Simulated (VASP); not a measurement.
# NbIr3 (Pm-3m) in VASP: settings compared

The runs below take NbIr3 through electric field gradients, optical spectrum, with BLYP, PBEsol+rVV10.

Program: VASP 6.6.1. These are calculated values, not measurements. Logs are shortened: lines on timing, memory, paths and dates and some standing lists are left out, and cuts for length are marked.

### 1 Starting point

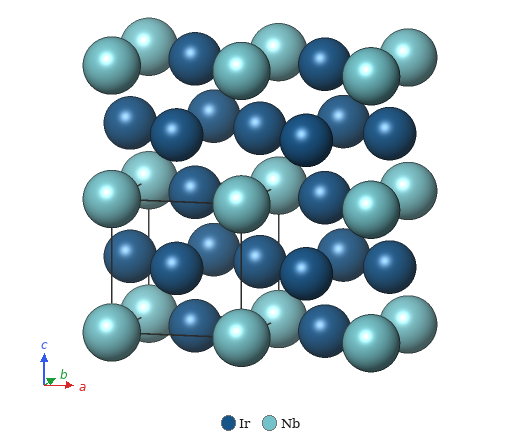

The structure, seen slightly off an axis (iridium blue, niobium teal).

### 2 Electric field gradients, BLYP

The input, INCAR:

```
SYSTEM = NbIr3
AGGAC = 1.0 ; AGGAX = 1.0
ALDAC = 0.0 ; ALDAX = 1.0
ALGO = Normal ; EDIFF = 1E-8
ENCUT = 700 ; GGA = B5
ISIF = 2 ; ISMEAR = 1
LASPH = .TRUE. ; LCHARG = .FALSE.
LEFG = .TRUE. ; LREAL = .FALSE.
LWAVE = .FALSE. ; NELM = 100
PREC = Normal ; SIGMA = 0.1
```

The input, KPOINTS:

```
k-points
0
G
  7 7 7
  0 0 0
```

The input, POSCAR:

```
NbIr3
1.0
    3.8930000000      0.0000000000      0.0000000000
    0.0000000000      3.8930000000      0.0000000000
    0.0000000000      0.0000000000      3.8930000000
Ir Nb
3 1
Cartesian
    1.9465000000      1.9465000000      0.0000000000
    1.9465000000      0.0000000000      1.9465000000
    0.0000000000      1.9465000000      1.9465000000
    0.0000000000      0.0000000000      0.0000000000
```

Potentials or basis: VASP PAW PBE potentials, release 54 (Ir, Nb_pv).

On the command line:

```bash
cat potpaw_PBE.54/Ir/POTCAR potpaw_PBE.54/Nb_pv/POTCAR > POTCAR
mpirun -np 1 vasp_std > vasp.out
```

OUTCAR:

```text
SYSTEM = NbIr3
   EDIFF = 1E-8
   ENCUT = 700
   GGA = B5
   ISIF = 2
   ISMEAR = 1
   LASPH = .TRUE.
   LREAL = .FALSE.
   NELM = 100
   PREC = Normal

 ion  position               nearest neighbor table
   1  0.500  0.500  0.000-   2 2.75   3 2.75   4 2.75   2 2.75   3 2.75   2 2.75   4 2.75   2 2.75
                             3 2.75   4 2.75   3 2.75   4 2.75
   2  0.500  0.000  0.500-   1 2.75   3 2.75   4 2.75   1 2.75   4 2.75   1 2.75   3 2.75   1 2.75
                             3 2.75   4 2.75   4 2.75   3 2.75
   3  0.000  0.500  0.500-   1 2.75   2 2.75   4 2.75   1 2.75   4 2.75   2 2.75   4 2.75   4 2.75
                             1 2.75   2 2.75   1 2.75   2 2.75
   4  0.000  0.000  0.000-   1 2.75   2 2.75   3 2.75   2 2.75   3 2.75   1 2.75   3 2.75   3 2.75
                             1 2.75   2 2.75   2 2.75   1 2.75

  LATTYP: Found a simple cubic cell.
 ALAT       =     3.8930000000

  Lattice vectors:

 A1 = (   3.8930000000,   0.0000000000,   0.0000000000)
 A2 = (   0.0000000000,   3.8930000000,   0.0000000000)
 A3 = (   0.0000000000,   0.0000000000,   3.8930000000)

Analysis of symmetry for initial positions (statically):
=====================================================================
 Subroutine PRICEL returns:
 Original cell was already a primitive cell.

 Routine SETGRP: Setting up the symmetry group for a
 simple cubic supercell.

 Subroutine GETGRP returns: Found 48 space group operations
 (whereof 48 operations were pure point group operations)
 out of a pool of 48 trial point group operations.

The static configuration has the point symmetry O_h .

Analysis of symmetry for dynamics (positions and initial velocities):
=====================================================================
 Subroutine PRICEL returns:
 Original cell was already a primitive cell.

 Routine SETGRP: Setting up the symmetry group for a
 simple cubic supercell.

 Subroutine GETGRP returns: Found 48 space group operations
 (whereof 48 operations were pure point group operations)
 out of a pool of 48 trial point group operations.

The dynamic configuration has the point symmetry O_h .

 Subroutine INISYM returns: Found 48 space group operations
 (whereof 48 operations are pure point group operations),
 and found     1 'primitive' translations

----------------------------------------------------------------------------------------
[... 142 lines left out ...]

 val. band max:        9.6927114855   @ k =   0.4286   0.4286   0.4286
 cond. band min:       9.8075998604   @ k =   0.1429   0.1429   0.1429
 fundamental gap:      0.1148883749
 Fermi energy:         9.7733249105

 k-point     1 :       0.0000    0.0000    0.0000
  band No.  band energies     occupation
      1     -22.0200      2.00000
      2     -22.0200      2.00000
      3     -22.0200      2.00000
      4      -0.0299      2.00000
      5       2.6120      2.00000
      6       2.6120      2.00000
[... 509 lines left out ...]
     22      11.2733     -0.00000
     23      12.2535      0.00000

------------------------ aborting loop because EDIFF is reached ----------------------------------------

  FORCE on cell =-STRESS in cart. coord.  units (eV):
  Direction    XX          YY          ZZ          XY          YZ          ZX
  --------------------------------------------------------------------------------------
  -------------------------------------------------------------------------------------
  Total        9.4711697      9.4711697      9.4711697     -0.0000000     -0.0000000      0.0000000
  in kB      257.1940940    257.1940940    257.1940940     -0.0000000     -0.0000000      0.0000000
  external PRESSURE =     257.1940940 kB  Pullay stress =       0.0000000 kB

 VOLUME and BASIS-vectors are now :
 -----------------------------------------------------------------------------
  energy-cutoff  :      700.00
  volume of cell :       59.00
      direct lattice vectors                 reciprocal lattice vectors
     3.893000000  0.000000000  0.000000000     0.256871307  0.000000000  0.000000000
     0.000000000  3.893000000  0.000000000     0.000000000  0.256871307  0.000000000
     0.000000000  0.000000000  3.893000000     0.000000000  0.000000000  0.256871307

 POSITION                                       TOTAL-FORCE (eV/Angst)
 -----------------------------------------------------------------------------------
      1.94650      1.94650      0.00000         0.000000      0.000000      0.000000
      1.94650      0.00000      1.94650         0.000000      0.000000      0.000000
      0.00000      1.94650      1.94650         0.000000      0.000000      0.000000
      0.00000      0.00000      0.00000         0.000000      0.000000      0.000000
 -----------------------------------------------------------------------------------
    total drift:                                0.000000      0.000000      0.000000

  FREE ENERGIE OF THE ION-ELECTRON SYSTEM (eV)
  ---------------------------------------------------
  free  energy   TOTEN  =       -33.1327282599 eV

  energy  without entropy=      -33.1352464113  energy(sigma->0) =      -33.13356764

 Electric field gradients (V/A^2)
---------------------------------------------------------------------
 ion       V_xx      V_yy      V_zz      V_xy      V_xz      V_yz
---------------------------------------------------------------------
   1      -7.898    -7.898    15.796    -0.000     0.000     0.000
   2      -7.898    15.796    -7.898     0.000     0.000     0.000
   3      15.796    -7.898    -7.898     0.000    -0.000    -0.000
   4      -0.000     0.000     0.000    -0.000     0.000     0.000
---------------------------------------------------------------------

 Electric field gradients after diagonalization (V/A^2)
 (convention: |V_zz| > |V_xx| > |V_yy|)
----------------------------------------------------------------------
 ion       V_xx      V_yy      V_zz     asymmetry (V_yy - V_xx)/ V_zz
----------------------------------------------------------------------
   1      -7.898    -7.898    15.796       0.000
   2      -7.898    -7.898    15.796       0.000
   3      -7.898    -7.898    15.796       0.000
   4       0.000     0.000    -0.000       0.160
----------------------------------------------------------------------

           NMR quadrupolar parameters

 Cq : quadrupolar parameter    Cq=e*Q*V_zz/h
 eta: asymmetry parameters     (V_yy - V_xx)/ V_zz
 Q  : nuclear electric quadrupole moment in mb (millibarn)
----------------------------------------------------------------------
 ion       Cq(MHz)       eta       Q (mb)
----------------------------------------------------------------------
   1       0.038       0.000       1.000
   2       0.038       0.000       1.000
   3       0.038       0.000       1.000
   4      -0.000       0.160       1.000
----------------------------------------------------------------------
```

OSZICAR:

```text
N       E                     dE             d eps       ncg     rms          rms(c)
DAV:   1     0.522270550708E+03    0.52227E+03   -0.21018E+04   920   0.216E+03
DAV:   2     0.121773075951E+02   -0.51009E+03   -0.50025E+03   941   0.660E+02
DAV:   3    -0.321266457633E+02   -0.44304E+02   -0.42457E+02  1317   0.165E+02
DAV:   4    -0.351356011866E+02   -0.30090E+01   -0.29838E+01  1301   0.499E+01
DAV:   5    -0.352932237259E+02   -0.15762E+00   -0.15717E+00  1339   0.901E+00    0.314E+01
DAV:   6    -0.335153751876E+02    0.17778E+01   -0.30011E+00  1323   0.190E+01    0.124E+01
DAV:   7    -0.331647305059E+02    0.35064E+00   -0.16361E+00  1651   0.126E+01    0.165E+00
DAV:   8    -0.331424483773E+02    0.22282E-01   -0.13622E-01  1628   0.342E+00    0.107E+00
DAV:   9    -0.331351872298E+02    0.72611E-02   -0.63042E-03  1263   0.748E-01    0.498E-01
DAV:  10    -0.331327293616E+02    0.24579E-02   -0.29015E-03  1200   0.601E-01    0.512E-02
DAV:  11    -0.331327379322E+02   -0.85706E-05   -0.27643E-04  1707   0.181E-01    0.327E-02
DAV:  12    -0.331327343139E+02    0.36183E-05   -0.14742E-05  1520   0.404E-02    0.144E-02
DAV:  13    -0.331327286222E+02    0.56917E-05   -0.12205E-06  1222   0.112E-02    0.245E-03
DAV:  14    -0.331327282508E+02    0.37133E-06   -0.37528E-07  1608   0.659E-03    0.400E-04
DAV:  15    -0.331327282408E+02    0.10039E-07   -0.16930E-08   755   0.132E-03    0.271E-04
DAV:  16    -0.331327282949E+02   -0.54047E-07   -0.46442E-09   768   0.568E-04    0.319E-04
DAV:  17    -0.331327282645E+02    0.30397E-07   -0.14755E-09   670   0.591E-04    0.459E-05
DAV:  18    -0.331327282599E+02    0.45111E-08   -0.40823E-10   705   0.230E-04
   1 F= -.33132728E+02 E0= -.33133568E+02  d E =0.251815E-02
```

stdout:

```text
POSCAR found type information on POSCAR IrNb
 POSCAR found :  2 types and       4 ions
 scaLAPACK will be used
 -----------------------------------------------------------------------------
|                                                                             |
|                                                                             |
|     You enforced a specific xc type in the INCAR file but a different       |
|     I HOPE YOU KNOW WHAT YOU ARE DOING!                                     |
|                                                                             |
 -----------------------------------------------------------------------------

 LDA part: xc-table for (Slater(with rela. corr.)+VWN5), standard interpolation
 POSCAR, INCAR and KPOINTS ok, starting setup
 FFT: planning ... GRIDC
 FFT: planning ... GRID_SOFT
 FFT: planning ... GRID
 WAVECAR not read
 entering main loop
ion   1

ion   2

ion   3

ion   4
```

It took 63 s on 1 thread of Intel Xeon Platinum 8488C (Sapphire Rapids), shared host; peak memory 0.18 GiB.

What came out:

```
Free energy            : -33.1327 eV
Pressure               : 25.7 GPa
Band gap on the k mesh : none (metal or under the smearing width)
```

Levels at points of the mesh, in eV from the Fermi level:
| k point | band 16 | band 17 | band 18 | band 19 | band 20 | band 21 | band 22 | band 23 |
| --- | --- | --- | --- | --- | --- | --- | --- | --- |
| (0.00, 0.00, 0.00) | 0.86 | 1.50 | 1.50 | 1.50 | 2.63 | 2.63 | 2.63 | 2.78 |

Electric field gradients, principal values (V/Å²):
| atom | Vxx | Vyy | Vzz |
| --- | --- | --- | --- |
| 1 Ir | -7.898 | -7.898 | 15.796 |
| 2 Ir | -7.898 | -7.898 | 15.796 |
| 3 Ir | -7.898 | -7.898 | 15.796 |
| 4 Nb | 0.000 | 0.000 | 0.000 |

Caveat: so large a pressure means that the cell lies far from this level's equilibrium, or that cutoff or potentials fall short; the potentials were made for another functional, which shifts forces and pressure. The run has no spin-orbit coupling, so splittings on Ir are missing.

(Part 1 of 2 ends here.)
